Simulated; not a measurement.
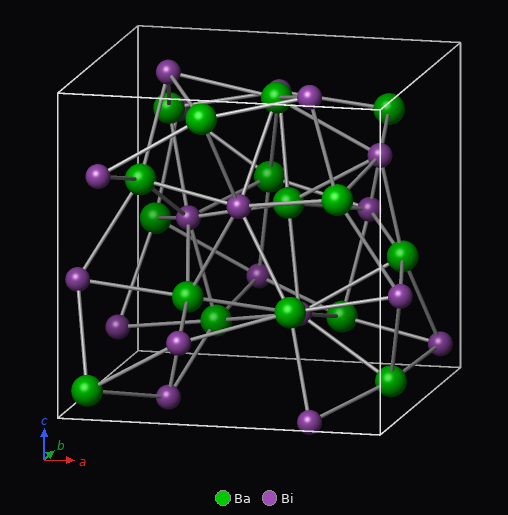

The image is a ball-and-stick drawing of a crystal, viewed from a general direction. Atoms at the boundary of the conventional unit cell (the box) are drawn once for each face, edge or corner they touch. Cell: a = 10.550 Å, b = 10.550 Å, c = 10.550 Å, α = 90.00°, β = 90.00°, γ = 90.00°.

What is this?

- The structure is one of Ba4Bi3.
- Its lattice is body-centred cubic, its space group I-43d (No. 220).
- Content of the cell: 16 Ba, 12 Bi (Z = 4).
- The neighbours of Ba are six Bi in a distorted octahedral arrangement at about 3.5 to 3.8 Å. Bi bonds to eight Ba at about 3.5 to 3.8 Å.
- The bonds build a three-dimensional framework.

Its origin is a structure as deposited in the Crystallography Open Database. Earlier steps of the study may have refined or changed the cell and positions. It was run through an electronic-structure code as a DFT input.

The PBE single point behind this (14 atoms in its input) took 41 s of wall time on one thread of Intel Xeon 6975P-C (Granite Rapids), with a peak memory of 0.95 GiB. The host was shared, and the program was a development build.
